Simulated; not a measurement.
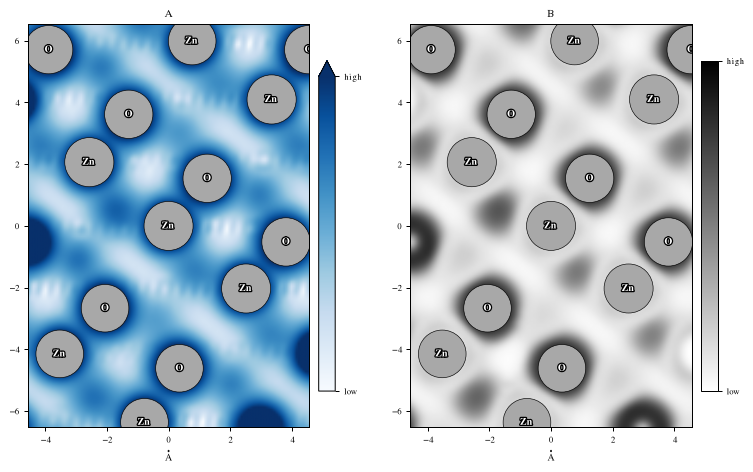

LiZn$_{24}$O$_{24}$ (cell with a defect): 2 fields on the (11̄0) plane of the calculation cell, with unlabelled colour scales. Grey discs cover the atomic cores.

The program warned that a starting moment wasn't kept; spin-polarised, but the moments vanished.

These are results of DFT PBE, scalar-relativistic, plane waves, PAW, not measurements.

Question: Match the panels to the quantities (electron localisation function and valence pseudo-density).

Answer: Panel A: valence pseudo-density. Panel B: electron localisation function. From the grid: Zn–O (1.99 Å): ρ is about 0.58 e/Å³ halfway; the ELF peaks at about 0.85 in the valence shell of O, 0.6 Å from its nucleus, and is about 0.25 at the midpoint (no localised pair shows between them). Zn–O (2.01 Å): ρ at the midpoint is about 0.55 e/Å³; the ELF peaks at about 0.85 in the valence shell of O, 0.6 Å from its nucleus, and is about 0.25 at the midpoint (no shared electron pair shows on this line).

Timing: the PBE relaxation behind this (49 atoms in its input) took 5.4 min of wall time on 4 threads of Arm Neoverse V1, with a peak memory of 3.3 GiB. The host was shared with other jobs. The program was a development build.
